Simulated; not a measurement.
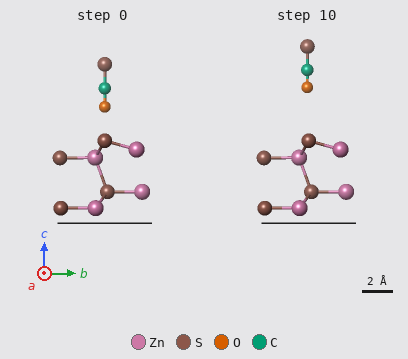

The structure of a slab of composition Zn8CS9O (cut from the P6_3mc phase) before (left) and after (right) a constrained relaxation, at one scale.

The picture is a ball-and-stick view of the cell of the calculation, outlined in the plane, without the vacuum (origin shifted), seen along the a axis.

Case: 1 COS a cell, inverted, over a top S site. The slab is the (1 0 0) face of ZnS with COS on it. 8 atoms are held fixed.

Theory: DFT PBE+D3(BJ), scalar-relativistic, plane waves, PAW. Settings: plane-wave cutoff 420 eV; k-point mesh 2 × 3 × 1; occupations gaussian; smearing width 0.05 eV; no spin polarisation; dipole correction; atoms relaxed in a fixed cell; force threshold 0.04 eV/Å; at most 100 steps.

Describe what moved and what it gained.

The atom that moves furthest is the O atom (1.30 Å along the normal (+c)). By element the largest moves are O 1.30 Å, C 1.23 Å, S 1.19 Å. Zn stays in place. The cell doesn't change. Among the contacts that change: O–S 2.270 → 3.573 Å, C–O 1.237 → 1.167 Å, C–S 1.611 → 1.569 Å. The energy falls by 1.165 eV per cell of the calculation in 8 accepted moves (10 points after the start). The largest force component left free by the constraints goes from 7.5 to 0.032 eV/Å. 2 steps only repeated the SCF at the same geometry. The forces were under the threshold at step 6 (counted from 0), but the run went on from there. The run took 84 s on 4 threads of Intel(R) Xeon(R) 6975P-C (Granite Rapids) (shared host), peak memory 2.2 GiB.

Limits of the set-up: the periodic images lie only 6.2 Å apart, so the values are limited by the cell's size.
